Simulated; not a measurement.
```xyz
11
Lattice="2.4650 0.0000 0.0000 -1.2325 2.1347 0.0000 0.0000 0.0000 32.4769" Properties=species:S:1:pos:R:3 pbc="T T T"
C     0.0000    0.0000    8.4998
C     1.2325    0.7116    8.4998
C     0.0000    0.0000   11.8693
C     0.0000    1.4232   11.8693
C     0.0000    0.0000   15.2385
C     1.2325    0.7116   15.2385
C     0.0000    0.0000   18.6076
C     0.0000    1.4232   18.6076
C     0.0000    0.0000   21.9768
C     1.2325    0.7116   21.9768
C    -0.6162    1.0674   24.9305
```

The calculation used an electronic-structure code, DFT PBE+D3(BJ), scalar-relativistic, plane waves, PAW.

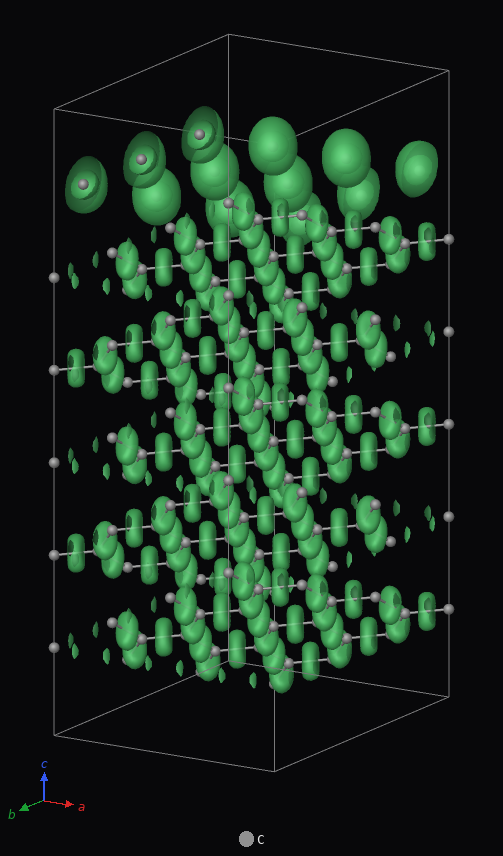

C (slab). Isosurface of the ELF at 0.8 (green), seen at an oblique angle. Core shells and regions of very low density are left out. Sticks mark near contacts.

Core electrons are frozen (PAW), and the valence fields are smoothed inside the atomic spheres.

**Describe the localisation domains.**

The surface consists of 15 regions between bonded C–C atoms and one region wrapped around C (its valence shell), counted in one cell of 11 atoms. Counts are for one cell; the picture repeats the cell along the surface.

Values along some short contacts:
C–C (1.42 Å): the ELF peaks at about 0.95 between the atoms.

Run time: the PBE+D3(BJ) single point behind this (11 atoms in its input) took 19 s (wall time) on 2 threads of Intel Xeon Platinum 8488C (Sapphire Rapids), with a peak memory of 0.55 GiB. The command was `dft run input.yaml --threads 2 --pin off --max-ram 5120MiB --backend cpu --events-out ev --progress --plain --runs-dir out`. The host was shared with other jobs. The program was a development build.
